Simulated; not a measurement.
System: Sr₂NH, space group R-3m (No. 166), 4 atoms in the primitive cell; a = 3.813 Å, c = 18.907 Å (hexagonal axes). The share of short-range exact exchange is varied in a hybrid of HSE form (ω = 0.2 Å⁻¹). The program; built-in PAW, no spin polarisation, no spin-orbit coupling, 4×4×4 k mesh, 420 eV cutoff.

At 25 % the lowest conduction levels at the points plotted lie 2.71 eV (L), 3.16 eV (Z), 3.21 eV (F) and 5.54 eV (Γ) above the valence top at L.

Question: How does each level move from 5 % to 50 %?

Answer: L rises by 1.71 eV, Z rises by 1.84 eV, F rises by 1.99 eV and Γ rises by 2.14 eV. Straight lines have slopes of +0.38 at L, +0.41 at Z, +0.44 at F and +0.47 at Γ (eV for each 10 % of exact exchange). The lowest is the one at L, over the whole range, so among these points the gap stays direct.

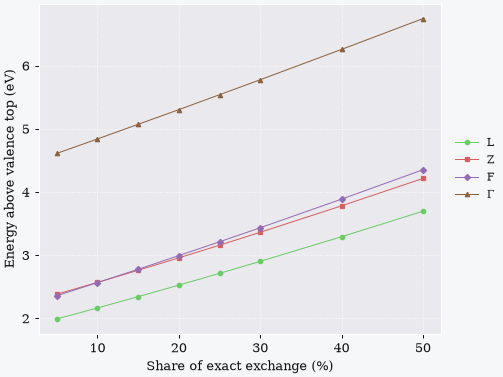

Lowest conduction level at each named k point, counted from the valence-band top at L. In reduced coordinates of the cell that was run, L is (0.5, 0, 0), Z is (0.5, 0.5, 0.5) and F is (0.5, 0.5, 0).

| exact exchange | L (eV) | Z (eV) | F (eV) | Γ (eV) |
| --- | --- | --- | --- | --- |
| 5 % | 1.99 | 2.38 | 2.36 | 4.61 |
| 10 % | 2.17 | 2.57 | 2.57 | 4.84 |
| 15 % | 2.34 | 2.76 | 2.78 | 5.07 |
| 20 % | 2.53 | 2.96 | 2.99 | 5.31 |
| 25 % | 2.71 | 3.16 | 3.21 | 5.54 |
| 30 % | 2.90 | 3.36 | 3.44 | 5.78 |
| 40 % | 3.29 | 3.78 | 3.89 | 6.26 |
| 50 % | 3.70 | 4.22 | 4.35 | 6.75 |

The k mesh is coarse, so the values aren't converged, least of all with exact exchange. The PAW data sets were made with another functional. The cell comes from a database of computed structures, and whether it is the stable form of this composition wasn't checked. So large a share of exact exchange usually overstates gaps.

Run times: 8 timed runs behind this (inputs of 4 atoms) needed 34 to 50 s of wall time each (median 39 s), on 2 threads of Intel Xeon at 2.7 GHz. Launch command: `dft run input.yaml --threads 2 --pin off --max-ram 5632MiB --backend cpu --events-out ev --progress --plain --runs-dir out`. The hosts were shared, and the program was a development build.
